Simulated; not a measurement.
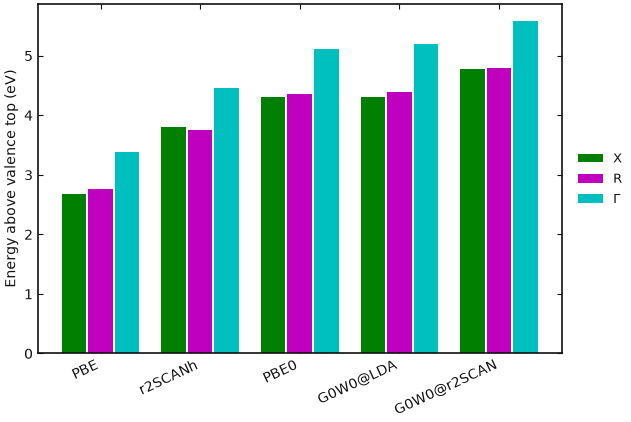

Lowest conduction level at each named k point, counted from the valence-band top at R, by several methods on one cell of CsCl-type CsH, space group Pm-3m (No. 221), 2 atoms in the cell, relaxed with r2SCAN; cubic a = 3.813 Å. All runs are without spin-orbit coupling and carry no moments.

> How do the methods rank at X?

From low to high: PBE 2.68, r2SCANh 3.81, PBE0 4.31, G0W0@LDA 4.31, G0W0@r2SCAN 4.77 eV. Too close to rank are PBE0 against G0W0@LDA.

| method | program | X (eV) | R (eV) | Γ (eV) |
| --- | --- | --- | --- | --- |
| PBE | unnamed code | 2.68 | 2.76 | 3.38 |
| r2SCANh | unnamed code | 3.81 | 3.75 | 4.46 |
| PBE0 | unnamed code | 4.31 | 4.35 | 5.12 |
| G0W0@LDA | unnamed code | 4.31 | 4.39 | 5.19 |
| G0W0@r2SCAN | unnamed code | 4.77 | 4.80 | 5.59 |

Settings. PBE: built-in PAW set, 6×6×6 k mesh, 420 eV cutoff, Fermi-Dirac smearing of 0.02 eV. r2SCANh: built-in PAW set, 4×4×4 k mesh, 500 eV cutoff, fixed occupations. PBE0: built-in PAW set, 4×4×4 k mesh, 420 eV cutoff, fixed occupations. G0W0@LDA: LDA, built-in PAW set, 4×4×4 k mesh, 420 eV cutoff, fixed occupations, G0W0 with empty bands 208, screening cutoff 140 eV and frequency treatment contour deformation. G0W0@r2SCAN: r2SCAN, built-in PAW set, 4×4×4 k mesh, 500 eV cutoff, fixed occupations, G0W0 with empty bands 208, screening cutoff 140 eV and frequency treatment contour deformation.

These are five of the 11 methods that were run on this cell. Spin-orbit coupling is left out, which matters for Cs. The usual form of CsH is rocksalt. r2SCANh, PBE0, G0W0@LDA and G0W0@r2SCAN: the PAW data sets were made with another functional. r2SCANh and PBE0: the k mesh is thin for exact exchange. G0W0@LDA and G0W0@r2SCAN: the k mesh is thin for GW. LDA, GGA and most meta-GGA functionals understate gaps. The GW values are at finite bands, cutoffs and mesh, short of the basis limit.

Time and hardware: 5 timed runs behind this (inputs of 2 atoms) took 1 to 25 s of wall time each (median 11 s), on 2 threads of AMD EPYC 9R45 (Zen 5) or Arm Neoverse V1. For example: PBE band structure, 1 s; PBE0 single point, 19 s; r2SCANh single point, 25 s. Launch command of the longest: `dft run input.yaml --threads 2 --pin off --max-ram 2211MiB --backend cpu --events-out ev --progress --plain --runs-dir out`. Each time covers all that its run computed. The hosts were shared, and the program was a development build.
